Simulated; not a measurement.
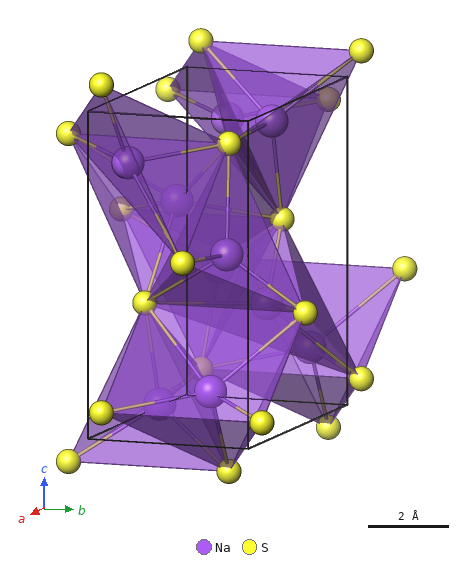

View slightly off an axis, drawn as a polyhedral model. The wireframe shows the simulation cell. Some neighbours outside the box are added.

Full input:
```yaml
crystal:
  lattice:
    - [7.1671097436, 0.0, 0.0]
    - [0.0, 4.3313812986, 0.0]
    - [0.0, 0.0, 8.4059339104]
  atoms:
    - { symbol: Na, position: [0.6650684083, 0.2393083536, 0.0684321016] }
    - { symbol: Na, position: [0.9941023224, 0.7601280679, 0.1670012493] }
    - { symbol: Na, position: [0.4604858224, 0.7806048961, 0.364315192] }
    - { symbol: Na, position: [0.8264429348, 0.7574735805, 0.5617777797] }
    - { symbol: Na, position: [0.0319715062, 0.2686886946, 0.8551675651] }
    - { symbol: Na, position: [0.3717284503, 0.7562374775, 0.9080494913] }
    - { symbol: Na, position: [0.1190634337, 0.26833512, 0.4130219238] }
    - { symbol: Na, position: [0.5229238949, 0.2589173564, 0.6707696559] }
    - { symbol: S, position: [0.2410167459, 0.2329928877, 0.1193137293] }
    - { symbol: S, position: [0.7793747313, 0.2176800129, 0.3919901144] }
    - { symbol: S, position: [0.24325375, 0.7396208955, 0.5914673557] }
    - { symbol: S, position: [0.7445679998, 0.7200126573, 0.888693842] }
basis:
  ecutwfc: 420
kpoints:
  mp_grid: { grid: [4, 6, 4] }
hamiltonian:
  xc: pbe
scf:
  occupations: { method: gaussian, width: 0.05 }
output:
  forces: true
  stress: true
  eigenvalues: true
```
Run as:
```sh
dft run input.yaml --threads 2 --pin off --max-ram 5120MiB --backend cpu --events-out ev --progress --plain --runs-dir out
```

Electronic-structure method: DFT PBE, scalar-relativistic, plane waves, PAW. Parameters: plane waves up to 420 eV, 4×6×4 k-mesh, Gaussian smearing of 0.05 eV, no spin polarisation.

Metal or not?

Answer. A semiconductor at this level, with a gap of 2.10 eV on the k-mesh (the true edges may lie between mesh points, so the gap can be somewhat smaller).

State the hydrostatic pressure.

Answer. The computed pressure is 1.6 GPa (compressed: it would expand). The stress isn't hydrostatic: its largest component is 2.3 GPa in size.

Its origin is a structure listed in the Materials Project. The cell was then strained or its atoms displaced on purpose. The program was used for an electronic-structure calculation on it.

At this level of theory the cell isn't at rest (force components up to 1.6 eV/Å), so its distances can differ from those at equilibrium, the more so the softer the solid.

Run time: the PBE single point behind this (12 atoms in its input) took 35 s on 2 threads of Intel Xeon Platinum 8259CL (Skylake/Cascade Lake), with a peak memory of 0.85 GiB. The host was shared, so the time is rough. The program was a development build.
